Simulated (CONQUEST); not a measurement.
# Run report: MgO2, single-point calculation at one volume of an equation of state

System: MgO2 (Pa-3, 12 atoms in the cell).
Method: Kohn-Sham DFT of a periodic cell, PBE, PseudoDojo NC PBE, no spin polarisation (CONQUEST 1.3).

The structure derives from a Materials Project entry. It belongs to a series of runs on one base structure; here: volume scaled by 1.0.

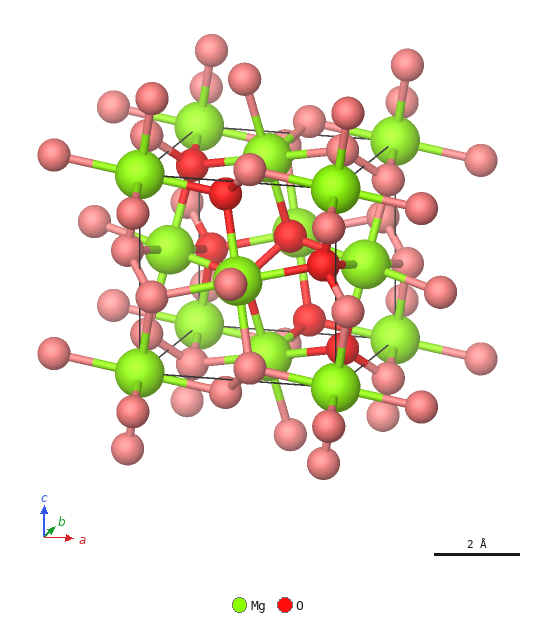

*The input geometry (ball-and-stick view of the cell of the calculation, set on other vectors, seen slightly off an axis; neighbours outside the cell are drawn fainter).*

Near neighbours in the crystal (not all of them lie inside the picture): Mg has 6 O at 2.07 Å; O has 3 Mg at 2.07 Å and 1 O at 1.50 Å.

### Summary

- outcome: converged
- space group (tolerance 0.01 Å): Pa-3 (205)
- electrons treated: 88
- free energy: −10049.3180 eV
- Fermi energy: −1.988 eV
- gap on the k-point mesh: 3.92 eV
- pressure: 17.62 GPa
- largest force (length of the vector): 3.523 eV/Å
- hardware: 1 thread of Intel Xeon (Emerald Rapids), 64 GiB of memory available, shared host
- wall time: 57 s
- peak memory: 0.92 GiB

Points of doubt noted for this run: small atomic basis. The cell is under a pressure of 17.6 GPa at this level, so it is not at its volume of zero pressure.

### Input file
```
IO.Title MgO2
IO.Coordinates coords.dat
IO.FractionalAtomicCoords T
IO.Iprint 2
IO.Iprint_init 1
General.NumberOfSpecies 2
General.PseudopotentialType hamann
AtomMove.TypeOfRun static
AtomMove.FullStress T
Grid.PointsAlongX 60
Grid.PointsAlongY 60
Grid.PointsAlongZ 60
DM.SolutionMethod diagon
Diag.MPMesh T
Diag.GammaCentred T
Diag.MPMeshX 6
Diag.MPMeshY 6
Diag.MPMeshZ 6
Diag.kT 0.00183747
minE.SCTolerance 1e-6
SC.MaxIters 100
IO.AtomChargeOutput T
%block ChemicalSpeciesLabel
1 24.310 Mg
2 16.000 O
%endblock
```

Command:
```bash
Conquest
```

### Output
```
Simulation cell dimensions:     9.1248 a0 x     9.1248 a0 x     9.1248 a0

      Atomic coordinates (a0)
         Atom         X         Y         Z  Species
            1    0.0000    0.0000    0.0000        1
            2    4.5624    0.0000    4.5624        1
            3    0.0000    4.5624    4.5624        1
            4    4.5624    4.5624    0.0000        1
            5    0.8160    8.3088    3.7464        2
            6    5.3784    0.8160    0.8160        2
            7    8.3088    5.3784    8.3088        2
            8    3.7464    3.7464    5.3784        2
            9    5.3784    5.3784    3.7464        2
           10    0.8160    3.7464    0.8160        2
           11    3.7464    8.3088    8.3088        2
           12    8.3088    0.8160    5.3784        2

         Monkhorst-Pack mesh:   6 x   6 x   6 gamma-centred
        This calculation includes non-local pseudopotentials,
         with a maximum core radius of      9.03060065

    Job title: MgO2
    Job to be run: static calculation

    Ground state search:
      Support functions represented with PAO basis
      1:1 PAO to SF mapping
      Non-spin-polarised electrons
      Solving for the K matrix using diagonalisation
      Using Fermi-Dirac smearing

    Integration grid size:     60 x   60 x   60

    Integration grid spacing:  0.152 a0 x 0.152 a0 x 0.152 a0

    Number of species:  2
    --------------------------------------------------------
    |   #  mass (au)  Charge (e)  SF Rad (a0)  NSF  Label  |
    --------------------------------------------------------
    |   1     24.310      10.000        9.277    5  Mg     |
    |   2     16.000       6.000        5.171    4  O      |
    --------------------------------------------------------
          SCF tolerance:                 0.00000100
          SCF iterations:               100

    The functional used will be GGA PBE96

           radial cut-off to be used is taken to be max PAO cut-off radius for this species:    9.030601

           greatest ang. mom. for making density from PAOs:  1

           radial cut-off to be used is taken to be max PAO cut-off radius for this species:    4.914330

           greatest ang. mom. for making density from PAOs:  1
    Minimum blocs/proc is     3375. Maximum blocs/proc is     3375
    set_atom_dens: In set_atomic_density, electrons :      88.000000000000
 matrix_size & matrix_size_padH =           52          52

    Screened ion int: energy:    -284.938545269968 Ha

    new_SC_potl: Starting.  Tolerance:  0.10000E-05

    PulayMixSC: Starting Pulay mixing, A_up =  0.500 A_dn =  0.500
    PulayMixSC: Spin non-polarised calculation.
          Harris-Foulkes Energy            :      -369.827648262830678 Ha
          (TS=0 as O(N) or entropic contribution is negligible)
          DFT Total Energy                 :      -369.182920235179324 Ha
          Total number of electrons        :        87.999999999992212
    PulayMixSC: Pulay iteration     1 residual:              0.72229E-02
          Harris-Foulkes Energy            :      -369.380190915100400 Ha
          (TS=0 as O(N) or entropic contribution is negligible)
          DFT Total Energy                 :      -369.289106282306818 Ha
          Total number of electrons        :        87.999999852382587
    PulayMixSC: Pulay iteration     2 residual:              0.30498E-02
          Harris-Foulkes Energy            :      -369.306565115137744 Ha
          (TS=0 as O(N) or entropic contribution is negligible)
          DFT Total Energy                 :      -369.305416290639755 Ha
          Total number of electrons        :        87.999997651816003
    PulayMixSC: Pulay iteration     3 residual:              0.30444E-03
          Harris-Foulkes Energy            :      -369.305642765343293 Ha
          (TS=0 as O(N) or entropic contribution is negligible)
          DFT Total Energy                 :      -369.305619583996645 Ha
          Total number of electrons        :        87.999995486333589
    PulayMixSC: Pulay iteration     4 residual:              0.39468E-04
          Harris-Foulkes Energy            :      -369.305627846962466 Ha
          (TS=0 as O(N) or entropic contribution is negligible)
          DFT Total Energy                 :      -369.305625743968790 Ha
          Total number of electrons        :        87.999995517114428
    PulayMixSC: Pulay iteration     5 residual:              0.10179E-04
          Harris-Foulkes Energy            :      -369.305626234967065 Ha
          (TS=0 as O(N) or entropic contribution is negligible)
          DFT Total Energy                 :      -369.305626234651982 Ha
          Total number of electrons        :        87.999995487760117
    PulayMixSC: Pulay iteration     6 residual:              0.12886E-06
    PulayMixSC: Reached SCF tolerance of  0.12886E-06 after      6 iterations
      | Number of electrons      =        87.999995
      |* band energy as 2Tr[K.H] =       -93.046484686412498 Ha
      |  screened ion-ion energy =      -284.938545269967676 Ha
      |  Ha correction           =        -5.104292487754607 Ha
      |  XC correction           =        13.783670065623353 Ha
      |* Harris-Foulkes energy   =      -369.305626234967065 Ha
      |* DFT total energy        =      -369.305626234651982 Ha
      |  estimated accuracy      =        -0.000000000315083 Ha

    force: Forces on atoms (Ha/a0)
    force:  Atom   X              Y              Z
    force:     1  -0.0000000000  -0.0000000000   0.0000000000
    force:     2  -0.0000000000  -0.0000000000  -0.0000000000
    force:     3  -0.0000000000  -0.0000000000  -0.0000000000
    force:     4  -0.0000000000  -0.0000000000  -0.0000000000
    force:     5   0.0395520490  -0.0395520490  -0.0395520490
    force:     6   0.0395520490   0.0395520490   0.0395520490
    force:     7  -0.0395520490   0.0395520490  -0.0395520490
    force:     8  -0.0395520490  -0.0395520490   0.0395520490
    force:     9   0.0395520490   0.0395520490  -0.0395520490
    force:    10   0.0395520490  -0.0395520490   0.0395520490
    force:    11  -0.0395520490  -0.0395520490  -0.0395520490
    force:    12  -0.0395520490   0.0395520490   0.0395520490

    force: Maximum force :        0.03955205(Ha/a0) on atom        10 in z direction
    force: Force Residual:        0.05593504 Ha/a0
    force: Total stress:        -17.62157881     0.00000000    -0.00000000 GPa
                            -0.00000000   -17.62157881    -0.00000000
                            -0.00000000    -0.00000000   -17.62157881
    force: Average pressure:     17.62157881 GPa

    force: Finished force
    get_E_and_F: Change in energy during last step of electronic optimisation:  0.16120E-05

    BIBLIOGRAPHY: Please consider citing the following references in the conquest.bib file

    CONQUEST:         Bowler2002pt, Miyazaki2004, Nakata2020
    Basis:            Bowler2019
    DM:               Bowler:2006xr
    Pseudopotentials: Hamann2013, Bowler2019
    XC functional:    Perdew1996
```

### File coords.dat
```
    9.1247551303     0.0000000000     0.0000000000
    0.0000000000     9.1247551303     0.0000000000
    0.0000000000     0.0000000000     9.1247551303
12
  0.0000000000   0.0000000000   0.0000000000 1 T T T
  0.5000000000   0.0000000000   0.5000000000 1 T T T
  0.0000000000   0.5000000000   0.5000000000 1 T T T
  0.5000000000   0.5000000000   0.0000000000 1 T T T
  0.0894244400   0.9105755600   0.4105755600 2 T T T
  0.5894244400   0.0894244400   0.0894244400 2 T T T
  0.9105755600   0.5894244400   0.9105755600 2 T T T
  0.4105755600   0.4105755600   0.5894244400 2 T T T
  0.5894244400   0.5894244400   0.4105755600 2 T T T
  0.0894244400   0.4105755600   0.0894244400 2 T T T
  0.4105755600   0.9105755600   0.9105755600 2 T T T
  0.9105755600   0.0894244400   0.5894244400 2 T T T
```

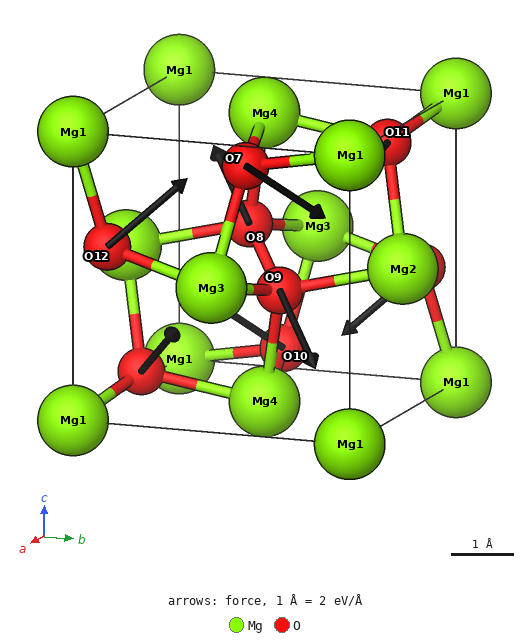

*Forces on the atoms as black arrows (ball-and-stick view of the cell of the calculation, seen slightly off an axis; atoms are numbered from 1 in the order of the input).*

The largest act on all 8 O atoms (3.52 eV/Å). The geometry is not a stationary point of this energy.
